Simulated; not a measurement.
```yaml
crystal:
  lattice:
    - [5.92471, 0.00000, 0.00000]
    - [0.00000, 5.92471, 0.00000]
    - [0.00000, 0.00000, 6.97116]
  atoms:
    - { symbol: Ge, position: [0.08868, 0.08868, 0.00000] }
    - { symbol: Ge, position: [0.41132, 0.58868, 0.75000] }
    - { symbol: Ge, position: [0.91132, 0.91132, 0.50000] }
    - { symbol: Ge, position: [0.58868, 0.41132, 0.25000] }
    - { symbol: Ge, position: [0.17165, 0.36943, 0.25679] }
    - { symbol: Ge, position: [0.13057, 0.67165, 0.00679] }
    - { symbol: Ge, position: [0.82835, 0.63057, 0.75679] }
    - { symbol: Ge, position: [0.86943, 0.32835, 0.50679] }
    - { symbol: Ge, position: [0.67165, 0.13057, 0.99321] }
    - { symbol: Ge, position: [0.63057, 0.82835, 0.24321] }
    - { symbol: Ge, position: [0.32835, 0.86943, 0.49321] }
    - { symbol: Ge, position: [0.36943, 0.17165, 0.74321] }
```

Space group P4₃2₁2.

Theory: DFT PBEsol, scalar-relativistic, plane waves, PAW.

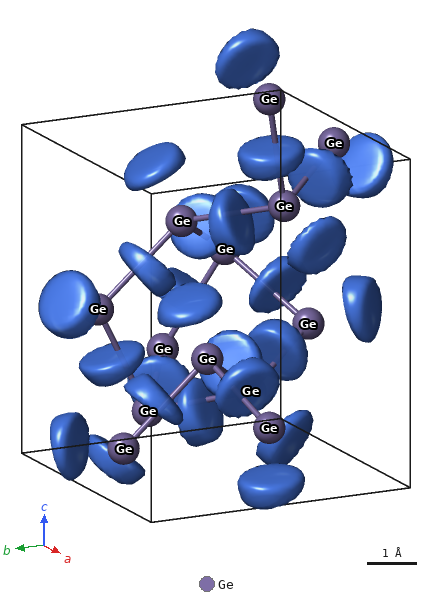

Ge. Isosurface of the ELF at 0.6 (blue), seen at an oblique angle. Only the valence region is drawn (cores and ρ < 0.01 e/Å³ removed). Sticks mark near contacts.

Core electrons are frozen (PAW), and the valence fields are smoothed inside the atomic spheres.

> Describe the localisation domains.

At this value the surface marks out 24 regions between bonded Ge–Ge atoms (shared pairs), counted in one cell of 12 atoms. Regions shared between cells count once. Along the contacts the grid gives the following. Ge–Ge (2.48 Å): the ELF peaks at about 0.75 between the atoms.

> Metal or insulator at this level of theory?

It is gapped, with a Kohn–Sham gap of 0.45 eV at the computed k-points, an upper bound to the gap of this method.

A run of the PBEsol cell relaxation behind this (12 atoms in its input) took 76 s of wall time on 4 threads of Arm Neoverse V2, with a peak memory of 1.1 GiB. The command was `dft run input.yaml --threads 4 --pin off --max-ram 12288MiB --backend cpu --events-out ev --progress --plain --runs-dir out`. The host was shared, and the program was a development build.
